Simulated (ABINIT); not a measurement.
**Electronic-structure run, with input and output: Al2O3 (part 3 of 3)**

The same run, continued: Al2O3 (R-3, 10 atoms in the cell); Kohn-Sham DFT of a periodic cell, PBEsol, JTH PAW PBE v2.0, no spin polarisation (ABINIT 10.8.3); cutoff 625.86 eV, 7×7×7 k-mesh, fermi-dirac of 0.05 eV. The structure derives from a Materials Project entry.

Geometry of the input (Å; fractional positions):
```
2.3988  1.3849  4.4627
-2.3988  1.3849  4.4627
0.0000  -2.7699  4.4627
Al 0.6932  0.6932  0.6932
Al 0.3068  0.3068  0.3068
Al 0.5000  0.5000  0.5000
Al 0.0000  0.0000  0.0000
O  0.1080  0.3960  0.7204
O  0.2796  0.8920  0.6040
O  0.6040  0.2796  0.8920
O  0.3960  0.7204  0.1080
O  0.7204  0.1080  0.3960
O  0.8920  0.6040  0.2796
```

**Output, continued**
```
  3.88E-12  4.93E-12  1.86E-12  4.58E-12  2.93E-12  8.31E-12  7.85E-12  3.55E-12
  1.30E-12  7.68E-12  2.45E-12  1.72E-12  3.31E-12  2.27E-12  9.93E-12  8.12E-12
  3.91E-10  2.16E-09  3.70E-07  1.42E-07
 -4.3827E-01 -4.2457E-01 -3.8965E-01 -3.7605E-01 -3.6838E-01 -3.6618E-01
 -9.0921E-04  5.0795E-03  5.1399E-02  5.9357E-02  7.2854E-02  8.2985E-02
  1.1040E-01  1.2293E-01  1.4768E-01  1.5183E-01  1.6027E-01  1.8021E-01
  1.8586E-01  1.9379E-01  1.9625E-01  2.0035E-01  2.2198E-01  2.2246E-01
  5.6050E-01  5.6513E-01  5.7667E-01  5.8520E-01  6.3753E-01  6.4797E-01
  6.6425E-01  6.7458E-01  6.8821E-01  7.0272E-01  7.2154E-01  7.3301E-01
 Non-SCF case, kpt   10 (  0.50000  0.09235 -0.09235), residuals and eigenvalues=
  1.91E-12  7.38E-12  3.66E-12  8.78E-12  1.84E-12  1.56E-12  7.02E-12  8.97E-13
  2.46E-12  4.20E-12  9.09E-12  3.31E-12  4.06E-12  1.37E-12  1.89E-12  1.22E-12
  1.25E-12  4.11E-12  4.37E-12  5.23E-12  1.62E-12  2.08E-12  4.75E-12  8.71E-12
  3.02E-12  4.74E-12  6.85E-12  3.07E-12  3.63E-12  2.34E-12  3.56E-12  7.76E-12
  4.97E-10  3.12E-08  2.80E-06  2.24E-06
 -4.3571E-01 -4.2241E-01 -3.9710E-01 -3.7367E-01 -3.6997E-01 -3.6557E-01
  3.5243E-03  1.3834E-02  4.5616E-02  5.9836E-02  6.5912E-02  8.1224E-02
  1.0800E-01  1.2385E-01  1.4825E-01  1.5444E-01  1.6376E-01  1.7594E-01
  1.8453E-01  1.9434E-01  1.9923E-01  2.0334E-01  2.2034E-01  2.2199E-01
  5.5663E-01  5.6465E-01  5.7859E-01  5.9092E-01  6.2025E-01  6.3607E-01
  6.6085E-01  6.7629E-01  6.8993E-01  7.1835E-01  7.2971E-01  7.3566E-01
 Non-SCF case, kpt   11 (  0.50000  0.13852 -0.13852), residuals and eigenvalues=
  4.74E-12  2.81E-12  5.94E-12  4.10E-12  1.18E-12  9.57E-13  9.72E-13  2.37E-12
  3.82E-12  3.99E-12  2.17E-12  2.36E-12  6.35E-12  7.84E-13  5.19E-12  3.28E-12
  8.47E-12  2.22E-12  2.87E-12  1.56E-12  1.72E-12  2.81E-12  3.46E-12  9.16E-12
  9.11E-12  4.82E-12  2.54E-12  8.26E-12  3.99E-12  4.67E-12  3.07E-12  9.82E-12
  1.43E-10  2.17E-07  5.40E-06  1.01E-05
 -4.3159E-01 -4.1934E-01 -4.0568E-01 -3.7444E-01 -3.6995E-01 -3.6499E-01
  1.0162E-02  2.6020E-02  3.8000E-02  5.7470E-02  6.2069E-02  7.8621E-02
  1.0775E-01  1.2068E-01  1.4919E-01  1.5959E-01  1.6581E-01  1.7161E-01
  1.8317E-01  1.9557E-01  2.0026E-01  2.0415E-01  2.1828E-01  2.2144E-01
  5.5464E-01  5.6656E-01  5.7982E-01  5.9781E-01  6.0789E-01  6.2692E-01
  6.5431E-01  6.7936E-01  6.8937E-01  7.2528E-01  7.3701E-01  7.3873E-01
 Non-SCF case, kpt   12 (  0.50000  0.18470 -0.18470), residuals and eigenvalues=
  2.23E-12  1.94E-12  2.18E-12  5.16E-12  3.40E-12  1.77E-12  4.77E-12  1.80E-12
  3.39E-12  3.44E-12  1.05E-12  7.01E-12  3.56E-12  3.28E-12  7.45E-12  1.59E-12
  6.46E-12  2.07E-12  2.49E-12  3.59E-12  9.81E-12  3.21E-12  4.56E-12  9.46E-12
  3.62E-12  7.79E-12  5.10E-12  2.36E-12  6.24E-12  7.01E-12  7.61E-12  9.17E-12
  1.29E-11  1.44E-07  9.65E-06  2.85E-05
 -4.2621E-01 -4.1968E-01 -4.1035E-01 -3.7819E-01 -3.6829E-01 -3.6443E-01
  1.5763E-02  3.0430E-02  3.9600E-02  5.4642E-02  6.0399E-02  7.8679E-02
  1.0835E-01  1.1875E-01  1.4823E-01  1.5985E-01  1.6820E-01  1.6871E-01
  1.8083E-01  1.9704E-01  1.9884E-01  2.0292E-01  2.1567E-01  2.2068E-01
  5.5696E-01  5.7085E-01  5.8183E-01  6.0263E-01  6.0409E-01  6.2300E-01
  6.4822E-01  6.8102E-01  6.8778E-01  7.2309E-01  7.4220E-01  7.5097E-01
 Non-SCF case, kpt   13 (  0.50000  0.23087 -0.23087), residuals and eigenvalues=
  1.86E-12  1.10E-12  4.31E-12  2.89E-12  7.79E-12  8.67E-12  3.23E-12  4.05E-12
  5.14E-12  1.49E-12  6.10E-12  5.90E-12  2.60E-12  8.47E-12  3.89E-12  3.01E-12
  1.62E-12  1.62E-12  4.97E-12  6.08E-12  7.43E-12  8.00E-12  8.25E-12  1.87E-12
  3.18E-12  4.22E-12  5.62E-12  8.18E-12  6.58E-12  7.84E-12  6.24E-12  7.50E-12
  1.25E-11  1.72E-08  2.13E-05  4.07E-05
 -4.2793E-01 -4.1997E-01 -4.0615E-01 -3.8259E-01 -3.6676E-01 -3.6399E-01
  1.6500E-02  2.6248E-02  4.8103E-02  5.1062E-02  6.7030E-02  8.1845E-02
  1.0837E-01  1.2088E-01  1.4327E-01  1.5528E-01  1.6407E-01  1.7338E-01
  1.7813E-01  1.9250E-01  1.9955E-01  2.0210E-01  2.1194E-01  2.1989E-01
  5.6387E-01  5.7480E-01  5.8808E-01  6.0295E-01  6.0871E-01  6.2383E-01
  6.4472E-01  6.8090E-01  6.8693E-01  7.1857E-01  7.4315E-01  7.4584E-01

--- !ResultsGS
iteration_state: {dtset: 2, }
comment   : Summary of ground state results
lattice_vectors:
- [  4.5330751,   2.6171721,   8.4332972, ]
- [ -4.5330751,   2.6171721,   8.4332972, ]
- [  0.0000000,  -5.2343442,   8.4332972, ]
lattice_lengths: [   9.92567,    9.92567,    9.92567, ]
lattice_angles: [ 54.349,  54.349,  54.349, ] # degrees, (23, 13, 12)
lattice_volume:   6.0030761E+02
convergence: {deltae:  0.000E+00, res2:  0.000E+00, residm:  9.998E-12, diffor:  0.000E+00, }
etotal    :  -1.05626076E+02
entropy   :   0.00000000E+00
fermie    :   2.79376145E-01
cartesian_stress_tensor: null
pressure_GPa: null
xred      :
- [  6.9320E-01,   6.9320E-01,   6.9320E-01, Al]
- [  3.0680E-01,   3.0680E-01,   3.0680E-01, Al]
- [  5.0000E-01,   5.0000E-01,   5.0000E-01, Al]
- [  0.0000E+00,   0.0000E+00,   0.0000E+00, Al]
- [  1.0797E-01,   3.9604E-01,   7.2036E-01,  O]
- [  2.7964E-01,   8.9203E-01,   6.0396E-01,  O]
- [  6.0396E-01,   2.7964E-01,   8.9203E-01,  O]
- [  3.9604E-01,   7.2036E-01,   1.0797E-01,  O]
- [  7.2036E-01,   1.0797E-01,   3.9604E-01,  O]
- [  8.9203E-01,   6.0396E-01,   2.7964E-01,  O]
cartesian_forces: null
force_length_stats: {min: null, max: null, mean: null, }
...

 Integrated electronic density in atomic spheres:
 ------------------------------------------------
 Atom  Sphere_radius  Integrated_density
    1        1.90363          0.91687867
    2        1.90363          0.91687867
    3        1.90363          0.82787458
    4        1.90363          0.86522168
    5        1.41465          4.65710916
    6        1.41465          4.65710916
    7        1.41465          4.65710916
    8        1.41465          4.65710916
    9        1.41465          4.65710916
   10        1.41465          4.65710916

================================================================================

 ----iterations are completed or convergence reached----

 Mean square residual over all n,k,spin=   42.247E-13; max=  99.979E-13
 reduced coordinates (array xred) for   10 atoms
       0.693198150000      0.693198150000      0.693198150000
       0.306801850000      0.306801850000      0.306801850000
       0.500000000000      0.500000000000      0.500000000000
       0.000000000000      0.000000000000      0.000000000000
       0.107972520000      0.396037710000      0.720361470000
       0.279638530000      0.892027480000      0.603962290000
       0.603962290000      0.279638530000      0.892027480000
       0.396037710000      0.720361470000      0.107972520000
       0.720361470000      0.107972520000      0.396037710000
       0.892027480000      0.603962290000      0.279638530000

 cartesian coordinates (angstrom) at end:
    1     -0.00000000000000     0.00000000007336     9.28062423820746
    2     -0.00000000000000     0.00000000003247     4.10750185273416
    3      0.00000000000000     0.00000000005292     6.69406304547081
    4      0.00000000000000     0.00000000000000     0.00000000000000
    5     -0.69101078130435    -1.29729823766312     5.46401423392685
    6     -1.46899862076930    -0.05021622788066     7.92411185701477
    7      0.77798783946496    -1.24708200970036     7.92411185701477
    8     -0.77798783946496     1.24708200980620     5.46401423392685
    9      1.46899862076930     0.05021622798650     5.46401423392685
   10      0.69101078130435     1.29729823776895     7.92411185701477
 length scales=  1.000000000000  1.000000000000  1.000000000000 bohr
              =  0.529177210544  0.529177210544  0.529177210544 angstroms
 Eigenvalues (   eV  ) for nkpt=  13  k points:
 kpt#   1, nband= 36, wtk=  1.00000, kpt=  0.0000  0.0000  0.0000 (reduced coord)
 -12.91509  -10.47925  -10.12664  -10.12664  -10.11164  -10.11164   -0.39771    0.72015
   1.13097    1.13097    1.42383    1.74751    1.74751    3.17935    3.45127    4.89555
   4.89555    5.29310    5.29310    5.51055    5.51055    6.23651    6.26413    6.26413
  12.23143   15.13051   17.06567   17.83983   17.83983   17.88133   18.57035   18.90271
  18.90271   19.37844   20.16000   20.56287
 kpt#   2, nband= 36, wtk=  1.00000, kpt=  0.0714  0.0000  0.0000 (reduced coord)
 -12.88929  -10.48232  -10.21962  -10.19523  -10.05915  -10.04614   -0.38251    0.68412
   1.02546    1.10987    1.60045    1.71137    1.85328    3.25190    3.54665    4.80278
   4.86667    5.27502    5.30109    5.44790    5.48104    6.17712    6.24588    6.26393
  12.35567   15.21634   16.90644   17.72542   17.81732   17.97935   18.39915   18.90913
  19.15642   19.31586   20.07733   20.56393
 kpt#   3, nband= 36, wtk=  1.00000, kpt=  0.1429  0.0000  0.0000 (reduced coord)
 -12.81269  -10.51941  -10.32423  -10.27339  -10.02855   -9.99186   -0.33698    0.58073
   0.93427    1.08325    1.61492    1.95457    2.10326    3.44715    3.78677    4.57647
   4.74710    5.16642    5.29617    5.34118    5.39597    5.99815    6.22825    6.27111
  12.69484   15.45117   16.61944   17.42097   17.69333   17.98028   18.40284   18.83963
  19.19066   19.48379   19.91964   20.52128
 kpt#   4, nband= 36, wtk=  1.00000, kpt=  0.2143  0.0000  0.0000 (reduced coord)
 -12.68771  -10.66756  -10.35934  -10.34333  -10.02014   -9.95625   -0.26603    0.43218
   0.94282    1.11322    1.54635    2.37107    2.39650    3.68717    4.09173    4.30081
   4.48822    4.98127    5.06346    5.30879    5.38725    5.85390    6.19085    6.24927
  13.17634   15.76531   16.32460   17.08874   17.45382   17.84938   18.41410   18.65435
  19.13755   19.66631   19.78396   20.45137
 kpt#   5, nband= 36, wtk=  1.00000, kpt=  0.2857  0.0000  0.0000 (reduced coord)
 -12.51882  -10.89621  -10.41247  -10.33714  -10.02176   -9.94109   -0.18608    0.28354
   1.03322    1.21364    1.56246    2.61026    2.82573    3.79975    4.07030    4.15722
   4.40466    4.64806    4.98363    5.25775    5.40846    5.73646    6.14044    6.19953
  13.73050   15.98200   16.08123   16.74217   17.23645   17.80036   18.25738   18.50137
  18.99585   19.49514   19.87121   20.43875
 kpt#   6, nband= 36, wtk=  1.00000, kpt=  0.3571  0.0000  0.0000 (reduced coord)
 -12.31395  -11.15735  -10.46076  -10.31245  -10.02183   -9.94483   -0.11924    0.16128
   1.19334    1.35283    1.70207    2.61855    3.21041    3.71765    3.75149    3.96532
   4.59981    4.61927    4.99194    5.20190    5.41159    5.60147    6.08896    6.14140
  14.30531   15.78095   16.03891   16.36032   17.30868   17.80117   18.07171   18.45847
  18.82680   19.17597   19.82283   20.23414
 kpt#   7, nband= 36, wtk=  1.00000, kpt=  0.4286  0.0000  0.0000 (reduced coord)
 -12.09183  -11.41790  -10.49114  -10.29328  -10.01291   -9.96184   -0.07566    0.07718
   1.37373    1.50830    1.92972    2.41634    3.25323    3.34883    3.84721    4.03541
   4.47184    4.82871    5.12180    5.16265    5.37111    5.46148    6.05717    6.09027
  14.86120   15.60889   15.83995   15.99741   17.58519   17.79778   17.94679   18.50599
  18.74700   18.82720   19.67675   19.98666
 kpt#   8, nband= 36, wtk=  1.00000, kpt=  0.5000  0.0000  0.0000 (reduced coord)
 -11.94967  -11.57362  -10.50148  -10.28634  -10.00135   -9.97698   -0.05773    0.04371
   1.45943    1.59760    2.16029    2.18123    3.15535    3.18478    4.02211    4.15550
   4.29202    4.95938    5.07432    5.28513    5.29133    5.38796    6.05644    6.06033
  15.29320   15.42975   15.64207   15.85969   17.74630   17.78016   17.94211   18.51620
  18.57744   18.83591   19.54776   19.90693
 kpt#   9, nband= 36, wtk=  1.00000, kpt=  0.5000  0.0462 -0.0462 (reduced coord)
 -11.92598  -11.55320  -10.60293  -10.23294  -10.02412   -9.96422   -0.02474    0.13822
   1.39864    1.61519    1.98245    2.25814    3.00421    3.34512    4.01861    4.13145
   4.36118    4.90374    5.05751    5.27327    5.34032    5.45175    6.04038    6.05357
  15.25204   15.37798   15.69208   15.92409   17.34796   17.63220   18.07515   18.35630
  18.72721   19.12191   19.63419   19.94610
 kpt#  10, nband= 36, wtk=  1.00000, kpt=  0.5000  0.0923 -0.0923 (reduced coord)
 -11.85617  -11.49443  -10.80562  -10.16801  -10.06731   -9.94775    0.09590    0.37644
   1.24128    1.62823    1.79356    2.21022    2.93892    3.37007    4.03397    4.20259
   4.45624    4.78753    5.02126    5.28814    5.42120    5.53314    5.99569    6.04076
  15.14658   15.36482   15.74414   16.07976   16.87797   17.30828   17.98252   18.40265
  18.77394   19.54733   19.85652   20.01823
 kpt#  11, nband= 36, wtk=  1.00000, kpt=  0.5000  0.1385 -0.1385 (reduced coord)
 -11.74428  -11.41090  -11.03912  -10.18909  -10.06673   -9.93180    0.27653    0.70804
   1.03402    1.56383    1.68897    2.13939    2.93202    3.28397    4.05980    4.34265
   4.51198    4.66986    4.98418    5.32177    5.44934    5.55525    5.93958    6.02578
  15.09260   15.41694   15.77774   16.26717   16.54162   17.05926   17.80460   18.48635
  18.75864   19.73579   20.05514   20.10180
 kpt#  12, nband= 36, wtk=  1.00000, kpt=  0.5000  0.1847 -0.1847 (reduced coord)
 -11.59765  -11.42012  -11.16610  -10.29110  -10.02172   -9.91669    0.42893    0.82803
   1.07758    1.48688    1.64354    2.14096    2.94831    3.23142    4.03346    4.34980
   4.57684    4.59077    4.92074    5.36165    5.41080    5.52173    5.86871    6.00495
  15.15567   15.53359   15.83233   16.39845   16.43822   16.95280   17.63903   18.53149
  18.71534   19.67623   20.19634   20.43481
 kpt#  13, nband= 36, wtk=  1.00000, kpt=  0.5000  0.2309 -0.2309 (reduced coord)
 -11.64455  -11.42803  -11.05179  -10.41082   -9.98002   -9.90462    0.44898    0.71423
   1.30894    1.38946    1.82399    2.22712    2.94900    3.28921    3.89847    4.22534
   4.46451    4.71795    4.84721    5.23824    5.42996    5.49943    5.76712    5.98346
  15.34356   15.64109   16.00259   16.40706   16.56383   16.97539   17.54365   18.52814
  18.69244   19.55318   20.22223   20.29527

== END DATASET(S) ==============================================================
================================================================================

 -outvars: echo values of variables after computation  --------
            acell      1.0000000000E+00  1.0000000000E+00  1.0000000000E+00 Bohr
           etotal1    -1.0562607649E+02
            fcart1     9.7921193084E-20 -3.0479554312E-20 -3.7309231889E-04
                       7.5551154513E-20 -7.7940662936E-20  3.7309231889E-04
                       8.6736173799E-20 -5.4210108624E-20 -4.3368086899E-20
                       8.6736173799E-20 -5.4210108624E-20 -4.3368086899E-20
                       1.8880505723E-03 -6.8747474926E-04  3.2724120050E-03
                       3.4865468883E-04 -1.9788371339E-03 -3.2724120050E-03
                       1.5393958835E-03  1.2913623846E-03 -3.2724120050E-03
                      -1.5393958835E-03 -1.2913623846E-03  3.2724120050E-03
                      -3.4865468883E-04  1.9788371339E-03  3.2724120050E-03
                      -1.8880505723E-03  6.8747474926E-04 -3.2724120050E-03
            rprim      4.5330750540E+00  2.6171721028E+00  8.4332972170E+00
                      -4.5330750540E+00  2.6171721028E+00  8.4332972170E+00
                       0.0000000000E+00 -5.2343442054E+00  8.4332972170E+00
           strten1    -1.3654239847E-04 -1.3654239853E-04 -1.2285935808E-04
                      -1.2548745698E-14  0.0000000000E+00  0.0000000000E+00
           xangst     -9.4378428812E-17  7.3364534691E-11  9.2806242382E+00
                      -1.7194187170E-16  3.2470409912E-11  4.1075018527E+00
                       1.0184173905E-16  5.2917490431E-11  6.6940630455E+00
                       0.0000000000E+00  0.0000000000E+00  0.0000000000E+00
                      -6.9101078130E-01 -1.2972982377E+00  5.4640142339E+00
                      -1.4689986208E+00 -5.0216227881E-02  7.9241118570E+00
                       7.7798783946E-01 -1.2470820097E+00  7.9241118570E+00
                      -7.7798783946E-01  1.2470820098E+00  5.4640142339E+00
                       1.4689986208E+00  5.0216227986E-02  5.4640142339E+00
                       6.9101078130E-01  1.2972982378E+00  7.9241118570E+00
             xred      6.9319815000E-01  6.9319815000E-01  6.9319815000E-01
                       3.0680185000E-01  3.0680185000E-01  3.0680185000E-01
                       5.0000000000E-01  5.0000000000E-01  5.0000000000E-01
                       0.0000000000E+00  0.0000000000E+00  0.0000000000E+00
                       1.0797252000E-01  3.9603771000E-01  7.2036147000E-01
                       2.7963853000E-01  8.9202748000E-01  6.0396229000E-01
                       6.0396229000E-01  2.7963853000E-01  8.9202748000E-01
                       3.9603771000E-01  7.2036147000E-01  1.0797252000E-01
                       7.2036147000E-01  1.0797252000E-01  3.9603771000E-01
                       8.9202748000E-01  6.0396229000E-01  2.7963853000E-01
 Calculation completed.
```

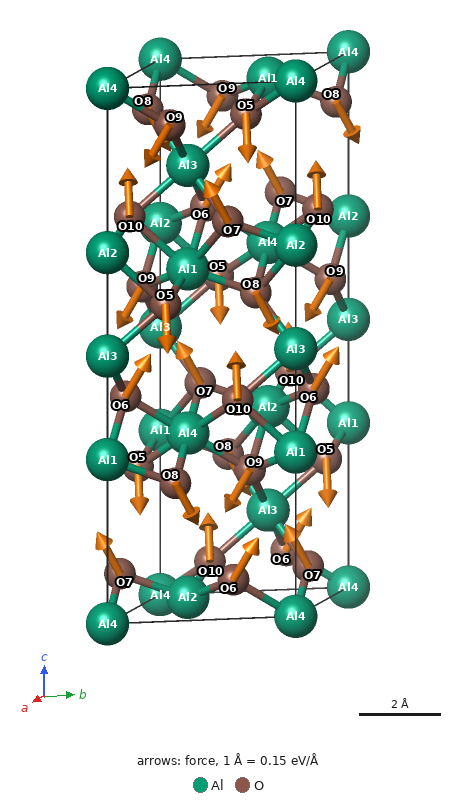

Fig. 1: Forces on the atoms as orange arrows (ball-and-stick view of the cell 3 times as large as that of the calculation, set on its symmetry axes, seen slightly off an axis; atoms are numbered from 1 in the order of the input). The largest act on all 6 O atoms (0.20 eV/Å). The geometry is not a stationary point of this energy.

**Summary**

| quantity | value |
| --- | --- |
| outcome | converged |
| space group (tolerance 0.01 Å) | R-3 (148) |
| electrons treated | 48 |
| free energy | −2874.2320 eV |
| Fermi energy of the self-consistent step | 7.602 eV |
| gap on the k-point mesh | 5.95 eV |
| gap on the band path | 5.96 eV |
| pressure | 3.88 GPa |
| largest force (length of the vector) | 0.197 eV/Å |

Hardware: one thread of AMD EPYC 9R45 (Zen 5). The host was shared with other jobs.
